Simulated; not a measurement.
# BaZnBO3F: a jump into a vacancy on the O sites, part 3 of 4

The task, for BaZnBO3F: estimate the barrier for vacancy migration on the O sites.

DFT PBE, scalar-relativistic, plane waves, PAW. The steps go on from the part before.

## (7) Relaxing the state after the jump

The input, input.yaml:

```yaml
crystal:
  lattice:
    - [-2.5534785304, -4.4227545507, 4.3585934968]
    - [5.1069570608, 0.0, 4.3585934968]
    - [-2.5534785304, 4.4227545506, 4.3585934968]
  atoms:
    - { symbol: Ba, position: [0.8333333333, 0.8333333333, 0.8333333333] }
    - { symbol: Ba, position: [0.1666666667, 0.1666666667, 0.1666666667] }
    - { symbol: Ba, position: [0.5, 0.5, 0.5] }
    - { symbol: Zn, position: [0.6666666667, 1.0, 0.3333333333] }
    - { symbol: Zn, position: [1.0, 0.3333333333, 0.6666666667] }
    - { symbol: Zn, position: [0.3333333333, 0.6666666667, 0.0] }
    - { symbol: B, position: [0.6666666667, 0.3333333333, 0.0] }
    - { symbol: B, position: [1.0, 0.6666666667, 0.3333333333] }
    - { symbol: B, position: [0.3333333333, 1.0, 0.6666666667] }
    - { symbol: O, position: [0.1028458721, 0.4862338497, 0.4109202782] }
    - { symbol: O, position: [0.4361792054, 0.819567183, 0.7442536115] }
    - { symbol: O, position: [0.7695125388, 0.1529005164, 1.0775869449] }
    - { symbol: O, position: [0.0775869449, 0.7695125388, 0.1529005164] }
    - { symbol: O, position: [0.4109202782, 0.1028458721, 0.4862338497] }
    - { symbol: O, position: [0.4862338497, 0.4109202782, 0.1028458721] }
    - { symbol: O, position: [0.819567183, 0.7442536115, 0.4361792054] }
    - { symbol: O, position: [0.1529005164, 0.0775869449, 0.7695125388] }
    - { symbol: F, position: [0.8333333333, 0.1666666667, 0.5] }
    - { symbol: F, position: [0.1666666667, 0.5, 0.8333333333] }
    - { symbol: F, position: [0.5, 0.8333333333, 0.1666666667] }
total_charge: 2
basis:
  ecutwfc: 420
kpoints:
  mp_grid: { grid: [3, 3, 3] }
hamiltonian:
  xc: pbe
scf:
  occupations: { method: gaussian, width: 0.05 }
output:
  forces: true
  stress: true
  eigenvalues: true
  write_density: true
  write_potential: true
  elf: true
  volumetric_format: npy
relax:
  adjacent_minimum: "off"
  f_tol: 0.02
  max_steps: 50
```

On the command line:

```
$ dft run input.yaml --threads 4 --pin off --max-ram 9216MiB --backend cpu --events-out ev --progress --plain --runs-dir out
```

The program printed:

```text
Warning: output.stress: scf.convergence.dr2_threshold = 1e-7 eV (the SCF's general default) is looser than the 2e-9 eV advised for a printed stress (1e-10 eV for each atom of the cell: 20). What an SCF threshold leaves in a stress goes as its square root, and in the free energy as the threshold itself, and one threshold admits the most on a small cell: of the crystals measured, under no hybrid functional and no lock of the moments, on runs that ended without the residual-converged pass, on stresses that held no estimate of that error, the worst erred by over 100 MPa in a component at 1e-7 eV an atom and by under 5 at 1e-10. Every solve of this run answers to scf.convergence.dr2_threshold, and the tensor of one is reported: a single SCF on the reported geometry and on this run's grids (its basis.xc_grid and basis.ecutrho_ratio typed), with scf.convergence.dr2_threshold at 2e-9 eV or tighter, prints it and tightens no other solve. Else set scf.convergence.dr2_threshold to 2e-9 eV or tighter. The threshold is an SCF's pass mark: one that does not reach it within its budget of iterations ends unconverged, or closes short of it on a stop that the run arms, and scf.convergence.dr2_threshold's page says what that costs each kind of run
Warning: RAYON_NUM_THREADS=4 ignored (pool sized by the plan → 4); use --threads N
Engine: dft, x86_64-unknown-linux-gnu
Pseudopotentials: kind: paw
Pseudopotential: Ba, paw, valence charge 10, recommended cutoff 420 eV (normal), Ba.paw
Pseudopotential: Zn, paw, valence charge 12, recommended cutoff 420 eV (normal), Zn.paw
Pseudopotential: B, paw, valence charge 3, recommended cutoff 420 eV (normal), B.paw
Pseudopotential: O, paw, valence charge 6, recommended cutoff 420 eV (normal), O.paw
Pseudopotential: F, paw, valence charge 7, recommended cutoff 420 eV (normal), F.paw
Functional definition: PBE
  parameter kappa = 0.804
  parameter beta = 0.06672455060314922
  exchange = pbe_x(kappa = kappa, mu = beta*pi^2/3)
  correlation = pbe_c(beta = beta)
Crystal: 20 atoms, lattice volume = 295.340 Å³
Basis set: ecut = 420 eV, 5763 PW (Γ), exchange–correlation on 90×90×90 points (8 copies of the dense FFT grid, shifted against one another)
Bands: 91, of which v1, the nominal top of the filled ones, is band 71 counted from 1 (70 counted from 0)
Symmetry: 1 space group operations
Space group: P1 (ITA 1), of the structure as read, at distance tolerance 6.7e-5 Å
k-points: 14 of 27 (time reversal used)
Non-local potential: Ba, projectors of the file, l = 0: 3, l = 1: 2, l = 2: 2, l = 3: 2
Non-local potential: Zn, projectors of the file, l = 0: 2, l = 1: 2, l = 2: 3, l = 3: 1
Non-local potential: B, projectors of the file, l = 0: 2, l = 1: 2, l = 2: 1
Non-local potential: O, projectors of the file, l = 0: 2, l = 1: 2, l = 2: 1
Non-local potential: F, projectors of the file, l = 0: 2, l = 1: 2, l = 2: 1
PAW form: soft (Blöchl's): semilocal exchange-correlation on the pseudo side does not see the compensation charge
PAW one-centre angular grid: Ba, 194 points (default); XC on 64 Gauss nodes
PAW one-centre angular grid: Zn, 590 points (default); XC on 64 Gauss nodes
PAW one-centre angular grid: B, 110 points (default); XC on 64 Gauss nodes
PAW one-centre angular grid: O, 110 points (default); XC on 64 Gauss nodes
PAW one-centre angular grid: F, 110 points (default); XC on 64 Gauss nodes
Initial density: superposition of atomic densities (neutral atoms scaled as one to the charged cell's electrons: chi_scale 0, normalization atom), corrected by the library's trained network
Initial wavefunctions: pseudopotential atomic-orbital guess
Functional: x = pbe(κ = 0.804, μ = 0.2195149727645171), c = pbe(β = 0.06672455060314922)
SCF iter   1: F=—  HF=-35274.766344 eV  |F-HF|=—  |Δ(HF+E_count)|=         —  Δρ=5.28e-2  dr2=1.12e1  ethr=1.77e-3  ⟨swp⟩=6.9  Hψ=5943  notcnv=0  defer=144
preconditioner: auto → Resta (q_TF=auto, 2.415 Å⁻¹)  ε∞=4.0  [insulator: Δε(μ)=2.127 eV  Ē_g=14.880 eV  σ=0.050 eV  W_gap=1.00  n_scr=74 (ndim 8)  ℏωp=25.7 eV  f_vac=0.063  D(μ)=0.00/eV (n_scr^D=0)  ε∞_Penn≈4.0]
SCF iter   2: F=—  HF=-35271.698030 eV  |F-HF|=—  |Δ(HF+E_count)|=    3.07e0  Δρ=1.59e-2  dr2=1.62e0  ethr=1.77e-3  ⟨swp⟩=3.3  Hψ=2586  notcnv=0  defer=200
SCF iter   3: F=—  HF=-35271.191074 eV  |F-HF|=—  |Δ(HF+E_count)|=   5.07e-1  Δρ=8.32e-3  dr2=3.36e-1  ethr=1.14e-3  ⟨swp⟩=3.1  Hψ=2288  notcnv=0  defer=201
SCF iter   4: F=—  HF=-35271.147858 eV  |F-HF|=—  |Δ(HF+E_count)|=   4.32e-2  Δρ=6.30e-3  dr2=1.11e-1  ethr=2.36e-4  ⟨swp⟩=3.4  Hψ=1882  notcnv=0  defer=201
SCF iter   5: F=—  HF=-35271.158426 eV  |F-HF|=—  |Δ(HF+E_count)|=   1.06e-2  Δρ=3.78e-3  dr2=8.81e-2  ethr=7.80e-5  ⟨swp⟩=4.1  Hψ=2395  notcnv=0  defer=171
SCF iter   6: F=—  HF=-35271.151515 eV  |F-HF|=—  |Δ(HF+E_count)|=   6.91e-3  Δρ=2.32e-3  dr2=2.44e-2  ethr=6.21e-5  ⟨swp⟩=2.9  Hψ=2088  notcnv=0  defer=171
SCF iter   7: F=—  HF=-35271.149326 eV  |F-HF|=—  |Δ(HF+E_count)|=   2.19e-3  Δρ=1.23e-3  dr2=1.12e-2  ethr=1.72e-5  ⟨swp⟩=2.7  Hψ=1892  notcnv=0  defer=171
SCF iter   8: F=—  HF=-35271.148743 eV  |F-HF|=—  |Δ(HF+E_count)|=   5.83e-4  Δρ=8.51e-4  dr2=3.00e-3  ethr=7.91e-6  ⟨swp⟩=2.6  Hψ=1850  notcnv=0  defer=171
SCF iter   9: F=—  HF=-35271.148300 eV  |F-HF|=—  |Δ(HF+E_count)|=   4.43e-4  Δρ=1.72e-4  dr2=8.84e-5  ethr=2.11e-6  ⟨swp⟩=1.0  Hψ=1274  notcnv=0  defer=171
SCF iter  10: F=—  HF=-35271.148418 eV  |F-HF|=—  |Δ(HF+E_count)|=   1.18e-4  Δρ=2.29e-4  dr2=1.61e-4  ethr=6.23e-8  ⟨swp⟩=2.0  Hψ=1992  notcnv=0  defer=171
SCF iter  11: F=-35271.148407 eV  HF=-35271.148410 eV  |F-HF|=3.86e-6  |Δ(HF+E_count)|=   7.69e-6  Δρ=5.93e-5  dr2=9.76e-6  ethr=7.04e-9  ⟨swp⟩=20.5  Hψ=13542  notcnv=0
SCF 1 converged in 11 iterations: F = -35271.148407 eV  dr2 = 9.76e-6
relax step   1: F+E_penalty+E_count = -35271.14840652 eV  Δ(F+E_penalty+E_count) = +0.000e0 eV  max|allowed force component| = 5.285e0 eV/Å  Δτ_max = 0.0000 Å  (11 SCF iters, dr2 threshold 1.00e-5 eV, accepted)
[... from here on, the SCF cycles and remarks between the steps are left out ...]
relax step   2: F+E_penalty+E_count = -35272.51345312 eV  Δ(F+E_penalty+E_count) = -1.365e0 eV  max|allowed force component| = 4.911e0 eV/Å  Δτ_max = 0.1966 Å  (8 SCF iters, dr2 threshold 1.00e-4 eV, accepted)
relax step   3: F+E_penalty+E_count = -35273.53005424 eV  Δ(F+E_penalty+E_count) = -1.017e0 eV  max|allowed force component| = 2.952e0 eV/Å  Δτ_max = 0.1946 Å  (8 SCF iters, dr2 threshold 1.00e-4 eV, accepted)
relax step   4: F+E_penalty+E_count = -35274.00495736 eV  Δ(F+E_penalty+E_count) = -4.749e-1 eV  max|allowed force component| = 1.331e0 eV/Å  Δτ_max = 0.1944 Å  (8 SCF iters, dr2 threshold 1.00e-4 eV, accepted)
relax step   5: F+E_penalty+E_count = -35274.20088791 eV  Δ(F+E_penalty+E_count) = -1.959e-1 eV  max|allowed force component| = 6.690e-1 eV/Å  Δτ_max = 0.2000 Å  (6 SCF iters, dr2 threshold 1.00e-4 eV, accepted)
relax step   6: F+E_penalty+E_count = -35274.27891469 eV  Δ(F+E_penalty+E_count) = -7.803e-2 eV  max|allowed force component| = 2.880e-1 eV/Å  Δτ_max = 0.1520 Å  (6 SCF iters, dr2 threshold 9.09e-5 eV, accepted)
relax step   7: F+E_penalty+E_count = -35274.37618727 eV  Δ(F+E_penalty+E_count) = -9.727e-2 eV  max|allowed force component| = 3.268e-1 eV/Å  Δτ_max = 0.2000 Å  (7 SCF iters, dr2 threshold 1.54e-5 eV, accepted)
relax step   8: F+E_penalty+E_count = -35274.45557217 eV  Δ(F+E_penalty+E_count) = -7.938e-2 eV  max|allowed force component| = 7.845e-1 eV/Å  Δτ_max = 0.1955 Å  (7 SCF iters, dr2 threshold 1.98e-5 eV, accepted)
relax step   9: F+E_penalty+E_count = -35274.47562209 eV  Δ(F+E_penalty+E_count) = -2.005e-2 eV  max|allowed force component| = 1.421e0 eV/Å  Δτ_max = 0.1961 Å  (7 SCF iters, dr2 threshold 1.00e-4 eV, accepted)
relax step  10: F+E_penalty+E_count = -35274.54721728 eV  Δ(F+E_penalty+E_count) = -7.160e-2 eV  max|allowed force component| = 3.362e-1 eV/Å  Δτ_max = 0.1957 Å  (7 SCF iters, dr2 threshold 1.00e-4 eV, accepted)
relax step  11: F+E_penalty+E_count = -35274.58960135 eV  Δ(F+E_penalty+E_count) = -4.238e-2 eV  max|allowed force component| = 1.633e-1 eV/Å  Δτ_max = 0.2000 Å  (7 SCF iters, dr2 threshold 7.06e-6 eV, accepted)
relax step  12: F+E_penalty+E_count = -35274.60907144 eV  Δ(F+E_penalty+E_count) = -1.947e-2 eV  max|allowed force component| = 4.083e-1 eV/Å  Δτ_max = 0.1997 Å  (8 SCF iters, dr2 threshold 1.67e-6 eV, accepted)
relax step  13: F+E_penalty+E_count = -35274.61900246 eV  Δ(F+E_penalty+E_count) = -9.931e-3 eV  max|allowed force component| = 2.983e-1 eV/Å  Δτ_max = 0.0974 Å  (6 SCF iters, dr2 threshold 3.93e-5 eV, accepted)
relax step  14: F+E_penalty+E_count = -35274.62880307 eV  Δ(F+E_penalty+E_count) = -9.801e-3 eV  max|allowed force component| = 6.814e-2 eV/Å  Δτ_max = 0.0727 Å  (6 SCF iters, dr2 threshold 4.75e-5 eV, accepted)
relax step  15: F+E_penalty+E_count = -35274.63187784 eV  Δ(F+E_penalty+E_count) = -3.075e-3 eV  max|allowed force component| = 6.828e-2 eV/Å  Δτ_max = 0.0288 Å  (8 SCF iters, accepted)
relax step  16: F+E_penalty+E_count = -35274.63408699 eV  Δ(F+E_penalty+E_count) = -2.209e-3 eV  max|allowed force component| = 3.648e-2 eV/Å  Δτ_max = 0.0286 Å  (8 SCF iters, accepted)
relax step  17: F+E_penalty+E_count = -35274.63682136 eV  Δ(F+E_penalty+E_count) = -2.734e-3 eV  max|allowed force component| = 4.788e-2 eV/Å  Δτ_max = 0.0878 Å  (8 SCF iters, accepted)
relax step  18: F+E_penalty+E_count = -35274.64977035 eV  Δ(F+E_penalty+E_count) = -1.295e-2 eV  max|allowed force component| = 2.536e-1 eV/Å  Δτ_max = 0.1936 Å  (8 SCF iters, dr2 threshold 6.54e-7 eV, accepted)
relax step  19: F+E_penalty+E_count = -35274.69351787 eV  Δ(F+E_penalty+E_count) = -4.375e-2 eV  max|allowed force component| = 4.459e-1 eV/Å  Δτ_max = 0.1147 Å  (6 SCF iters, dr2 threshold 6.43e-5 eV, accepted)
relax step  20: F+E_penalty+E_count = -35274.77346443 eV  Δ(F+E_penalty+E_count) = -7.995e-2 eV  max|allowed force component| = 7.129e-1 eV/Å  Δτ_max = 0.1195 Å  (6 SCF iters, dr2 threshold 1.00e-4 eV, accepted)
relax step  21: F+E_penalty+E_count = -35274.85911617 eV  Δ(F+E_penalty+E_count) = -8.565e-2 eV  max|allowed force component| = 7.011e-1 eV/Å  Δτ_max = 0.0893 Å  (6 SCF iters, dr2 threshold 1.00e-4 eV, accepted)
relax step  22: F+E_penalty+E_count = -35275.01951693 eV  Δ(F+E_penalty+E_count) = -1.604e-1 eV  max|allowed force component| = 5.875e-1 eV/Å  Δτ_max = 0.1963 Å  (7 SCF iters, dr2 threshold 1.00e-4 eV, accepted)
relax step  23: F+E_penalty+E_count = -35275.00362414 eV  Δ(F+E_penalty+E_count) = +1.589e-2 eV  max|allowed force component| = 8.926e-1 eV/Å  Δτ_max = 0.1284 Å  (7 SCF iters, dr2 threshold 1.00e-4 eV, rejected (line search))
relax step  24: F+E_penalty+E_count = -35275.07492479 eV  Δ(F+E_penalty+E_count) = -5.541e-2 eV  max|allowed force component| = 2.924e-1 eV/Å  Δτ_max = 0.0632 Å  (10 SCF iters, accepted)
relax step  25: F+E_penalty+E_count = -35275.10312266 eV  Δ(F+E_penalty+E_count) = -2.820e-2 eV  max|allowed force component| = 1.510e-1 eV/Å  Δτ_max = 0.1000 Å  (6 SCF iters, dr2 threshold 2.12e-5 eV, accepted)
relax step  26: F+E_penalty+E_count = -35275.09851090 eV  Δ(F+E_penalty+E_count) = +4.612e-3 eV  max|allowed force component| = 2.682e-1 eV/Å  Δτ_max = 0.1500 Å  (7 SCF iters, dr2 threshold 5.65e-6 eV, rejected (line search))
relax step  27: F+E_penalty+E_count = -35275.11234940 eV  Δ(F+E_penalty+E_count) = -9.227e-3 eV  max|allowed force component| = 7.634e-2 eV/Å  Δτ_max = 0.0750 Å  (9 SCF iters, accepted)
relax step  28: F+E_penalty+E_count = -35275.11829419 eV  Δ(F+E_penalty+E_count) = -5.945e-3 eV  max|allowed force component| = 6.568e-2 eV/Å  Δτ_max = 0.0729 Å  (7 SCF iters, dr2 threshold 1.49e-6 eV, accepted)
relax step  29: F+E_penalty+E_count = -35275.12293782 eV  Δ(F+E_penalty+E_count) = -4.644e-3 eV  max|allowed force component| = 9.578e-2 eV/Å  Δτ_max = 0.1125 Å  (8 SCF iters, dr2 threshold 1.10e-6 eV, accepted)
relax step  30: F+E_penalty+E_count = -35275.12670221 eV  Δ(F+E_penalty+E_count) = -3.764e-3 eV  max|allowed force component| = 5.789e-2 eV/Å  Δτ_max = 0.1423 Å  (7 SCF iters, dr2 threshold 6.79e-6 eV, accepted)
relax step  31: F+E_penalty+E_count = -35275.12672974 eV  Δ(F+E_penalty+E_count) = -2.753e-5 eV  max|allowed force component| = 7.545e-2 eV/Å  Δτ_max = 0.0358 Å  (7 SCF iters, dr2 threshold 1.22e-6 eV, accepted)
relax step  32: F+E_penalty+E_count = -35275.12861685 eV  Δ(F+E_penalty+E_count) = -1.887e-3 eV  max|allowed force component| = 1.422e-2 eV/Å  Δτ_max = 0.0203 Å  (6 SCF iters, dr2 threshold 2.08e-6 eV, accepted)
relax step  33: F+E_penalty+E_count = -35275.12861716 eV  Δ(F+E_penalty+E_count) = -3.127e-7 eV  max|allowed force component| = 1.423e-2 eV/Å  Δτ_max = 0.0000 Å  (4 SCF iters, accepted)
SCF converged after 4 iterations
Free energy (F): -35275.128617 eV
Harris-Foulkes:  -35275.128617 eV  (|F-HF|=1.04e-9)
Internal energy: -35275.128617 eV  (E = F + TS)
E sigma→0 (E₀):  -35275.128617 eV
Fermi energy:    7.174603 eV
--- Per-component energies (eV) ---
  E_band       = -290.645878
  E_kinetic    = 3050.704763
  E_local      = -12654.468281  (includes V_loc(G=0)·N_el)
  E_nonlocal   = 2663.463706
  E_hartree    = 5087.568966
  E_xc         = -1824.708373
  E_vxc        = -1714.563301  (∫ρ·V_xc dr)
  E_paw        = -23275.639441  (= ΣΔE_a)
  E_vpaw       = -1810.945119  (= ΣTr[D̂ρ^β])
  E_aug_tail   = 0.024872  (compensation charges beyond the density's cutoff)
  E_ewald      = -8322.074828
  E_smearing   = -0.000000  (= −TS)
  E_closure    = 0.000000  (closes the sum)
  E_deformation_potential = 28.993445  (in the stress; not in F)
  Σ components = -35275.128617   (vs F -35275.128617, Δ=0.00e0)
--- Forces (eV/Å), atoms counted from 1 ---
  atom   1  Ba     0.00050999    -0.00093937    -0.00118300
  atom   2  Ba    -0.00536318    -0.00271013     0.00366190
  atom   3  Ba     0.01183322    -0.00099972    -0.00178152
  atom   4  Zn    -0.00562694     0.01285534    -0.01188030
  atom   5  Zn    -0.00791522    -0.00850976     0.00520701
  atom   6  Zn     0.00719857    -0.00092925    -0.00596288
  atom   7  B      0.00062528     0.01010136    -0.00892610
  atom   8  B      0.00328638    -0.01423517     0.00163009
  atom   9  B      0.00130185     0.00156319     0.00009686
  atom  10  O      0.00122024     0.00551133     0.00018086
  atom  11  O     -0.00179173    -0.00335130     0.00429735
  atom  12  O      0.00321045    -0.00957925     0.00313559
  atom  13  O      0.00264308     0.00298625     0.00180379
  atom  14  O     -0.00350801     0.00056410    -0.00265016
  atom  15  O      0.00279544    -0.00786961     0.00680584
  atom  16  O     -0.00068238     0.00504009     0.00080414
  atom  17  O     -0.00081352     0.00702994    -0.00154352
  atom  18  F     -0.00191133     0.00098451    -0.00392549
  atom  19  F     -0.00403756     0.00510325     0.00389274
  atom  20  F     -0.00293087    -0.00265168     0.00633126
  max |Σ_I F_I| component: 4.38e-5 eV/Å
--- Stress (GPa, compression-positive) ---
        5.276324      -0.209995      -0.070410
       -0.209996       4.756166       0.051591
       -0.070415       0.051589       4.380155
  P = ⅓ Tr σ = 4.8042 GPa (48.042 kbar)
--- Band table (eV; the first three rows and the last of 14) ---
  k-point 0: bands = ["-19.4100", "-19.3438", "-19.3354", "-18.6089", "-16.0998", "-15.9844", "-12.8533", "-12.7800", "-12.7194", "-12.1869", "-11.6133", "-11.5478", "-11.4629", "-11.4171", "-4.7862", "-4.7478", "-4.6895", "-4.6201", "-4.6165", "-4.5543", "-4.5209", "-4.5117", "-4.4709", "-2.0662", "-0.8420", "-0.4373", "-0.3599", "-0.3153", "-0.0105", "0.0700", "0.1738", "0.2483", "0.3980", "0.4619", "0.5623", "0.6514", "0.7858", "1.0520", "1.1384", "1.1680", "1.3441", "1.3558", "1.4431", "1.5248", "1.6185", "1.8235", "2.0260", "2.1426", "2.4903", "2.5282", "2.5945", "2.6584", "2.7557", "2.8157", "2.8990", "2.9522", "2.9855", "3.1850", "3.7098", "3.7410", "3.8503", "4.0567", "4.1221", "4.3990", "4.5302", "4.6509", "4.6636", "4.7835", "4.8466", "5.1671", "5.4511", "8.8492", "10.8767", "11.0369", "11.1677", "11.3020", "11.7808", "11.9224", "12.0300", "12.3532", "12.5075", "12.6053", "12.6296", "13.0714", "13.3004", "13.4467", "13.5582", "13.6728", "13.7606", "13.8015", "13.9075"]
[... 3 lines left out ...]
--- Relaxed structure (33 steps of the walk, 31 accepted, 0 SCFs on fresh bases) ---
  F+E_penalty+E_count = -35275.12861716 eV   max|allowed force component| = 1.423e-2 eV/Å
  atoms:
    - { symbol: Ba, position: [0.8405413555186357, 0.8639676159893134, 0.8320555363719963] }
    - { symbol: Ba, position: [0.18507770239343393, 0.1486902489452103, 0.17554474694809558] }
    - { symbol: Ba, position: [0.5370632091067319, 0.5062729815863645, 0.48156928764992557] }
    - { symbol: Zn, position: [0.6791821487981828, 0.9945322733966424, 0.3402253816050615] }
    - { symbol: Zn, position: [1.0606686361255209, 0.3182694422582172, 0.6338269972260447] }
    - { symbol: Zn, position: [0.3478368199667538, 0.6787351405991591, 0.0003258372941200016] }
    - { symbol: B, position: [0.6758290001618761, 0.33087282536187373, 0.012666594455132962] }
    - { symbol: B, position: [1.0227740272251011, 0.6742603723556243, 0.3348176498801521] }
    - { symbol: B, position: [0.3528554974052768, 0.9973984048642666, 0.668321243117535] }
    - { symbol: O, position: [0.1445410893646235, 0.5125709036427165, 0.42643553167913156] }
    - { symbol: O, position: [0.4377133970772485, 0.8046806703466117, 0.7338734568411195] }
    - { symbol: O, position: [0.7831414575635705, 0.16535489694998784, 1.09598908891632] }
    - { symbol: O, position: [0.08285902168372025, 0.7522143878149506, 0.13704124179001684] }
    - { symbol: O, position: [0.4289157567277468, 0.10313541469837459, 0.48925258146585515] }
    - { symbol: O, position: [0.48043419051318953, 0.40210782544557483, 0.05102404702758978] }
    - { symbol: O, position: [0.8475931600463457, 0.7557519091536001, 0.4419142128271445] }
    - { symbol: O, position: [0.18439274761072225, 0.0894712289766853, 0.7844731847016491] }
    - { symbol: F, position: [0.845829060960389, 0.1939655714828873, 0.5264553625440687] }
    - { symbol: F, position: [-0.20395753875300798, 0.44906698151154845, 0.8537426288456255] }
    - { symbol: F, position: [0.5224556490039383, 0.8225016992203896, 0.1608782058134155] }
```

Run time: 5.7 min. Hardware: 4 threads of an x86-64 CPU, shared host; peak memory 1.2 GiB.

Relaxation path:

```
step  E - E(step 1) (eV/cell)  largest force component (eV/Å)
   1                   0.0000                          5.2845
   2                  -1.3650                          4.9106
   3                  -2.3816                          2.9523
   4                  -2.8565                          1.3305
   5                  -3.0525                          0.6690
   6                  -3.1305                          0.2880
   7                  -3.2278                          0.3268
   8                  -3.3072                          0.7845
   9                  -3.3272                          1.4206
  10                  -3.3988                          0.3362
  11                  -3.4412                          0.1633
  12                  -3.4607                          0.4083
  13                  -3.4706                          0.2983
  14                  -3.4804                          0.0681
  15                  -3.4835                          0.0683
  16                  -3.4857                          0.0365
  17                  -3.4884                          0.0479
  18                  -3.5014                          0.2536
  19                  -3.5451                          0.4459
  20                  -3.6251                          0.7129
  21                  -3.7107                          0.7011
  22                  -3.8711                          0.5875
  23                  -3.8552                          0.8926
  24                  -3.9265                          0.2924
  25                  -3.9547                          0.1510
  26                  -3.9501                          0.2682
  27                  -3.9639                          0.0763
  28                  -3.9699                          0.0657
  29                  -3.9745                          0.0958
  30                  -3.9783                          0.0579
  31                  -3.9783                          0.0755
  32                  -3.9802                          0.0142
  33                  -3.9802                          0.0142
```

Step 1 is the start. Steps 23, 26 were tried and not accepted.

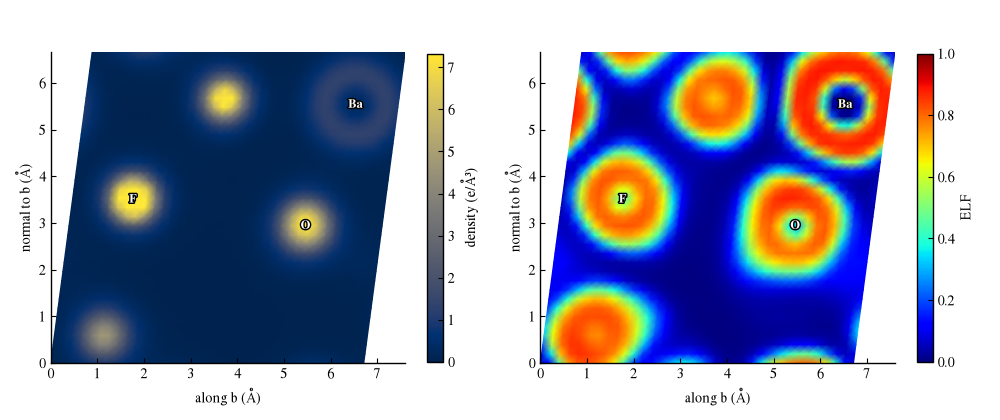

Density (left) and ELF (right) in a lattice plane of the grid's cell (edges 6.71 and 6.71 Å, at 0.841 of the third edge), which holds Ba and O and F. Only atoms in the plane are labelled; the density scale stops at 7.33 e/Å³. Both are smooth fields of the valence electrons: close to the nuclei they are not physical.

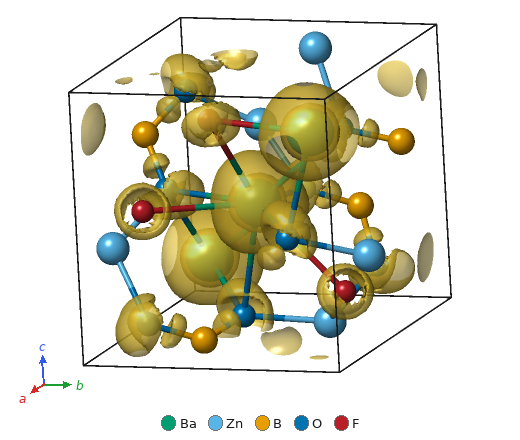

Surface of ELF = 0.81, drawn in one cell.

Outside the cores ELF peaks at 0.88 beside O, off the lines to its neighbours, 0.6 Å from O; 0.87 on the O–B line, 0.7 Å from O.

(Continued in part 4 of 4.)
